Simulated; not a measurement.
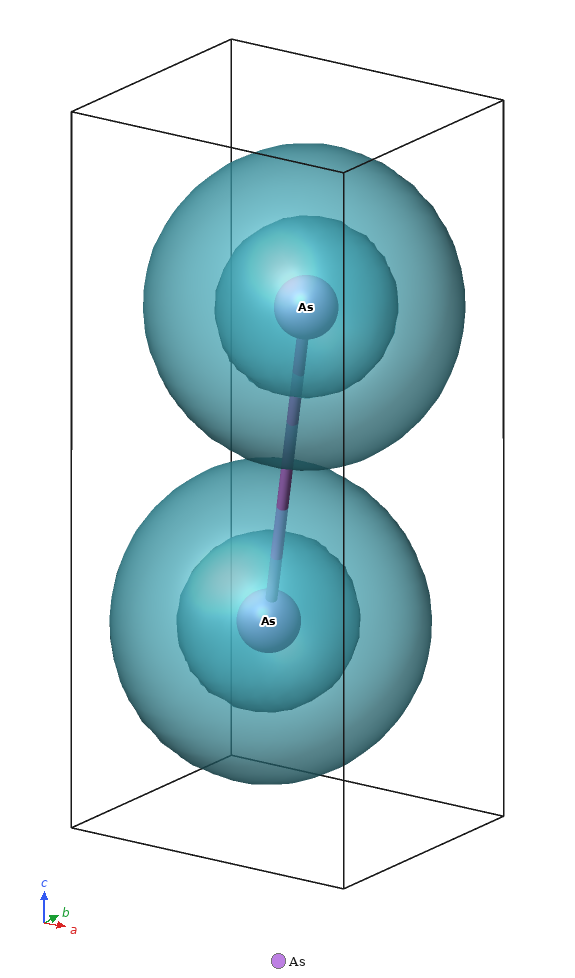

Figure 1: As. Isosurface of the ELF at 0.55 (cyan), seen slightly off an axis. Only the valence region is drawn (cores and ρ < 0.01 e/Å³ removed). Sticks mark near contacts.

Space group P6₃/mmc.

Method: DFT PBE+D3(BJ), scalar-relativistic, plane waves, PAW.

In a PAW calculation such maps are meaningful between the atoms, not at the nuclei.

```
As
1.0
     2.94064    0.00000    0.00000
    -1.47032    2.54667    0.00000
     0.00000    0.00000    4.89817
As
2
Direct
  0.33333 0.66667 0.25000
  0.66667 0.33333 0.75000
```

> Where are the electrons localised?

The surface consists of two regions wrapped around As (the valence shell of each), counted in one cell of 2 atoms. Regions shared between cells count once. Profiles from the grid: As–As (2.94 Å): the ELF is about 0.35 at the midpoint.

> Metal or insulator at this level of theory?

It has no gap at the Fermi level in this calculation.

Run time: the PBE+D3(BJ) cell relaxation behind this (2 atoms in its input) needed 18 s (wall time) on one thread of Intel Xeon 6975P-C (Granite Rapids), with a peak memory of 0.46 GiB. The host was shared, and the program was a development build.
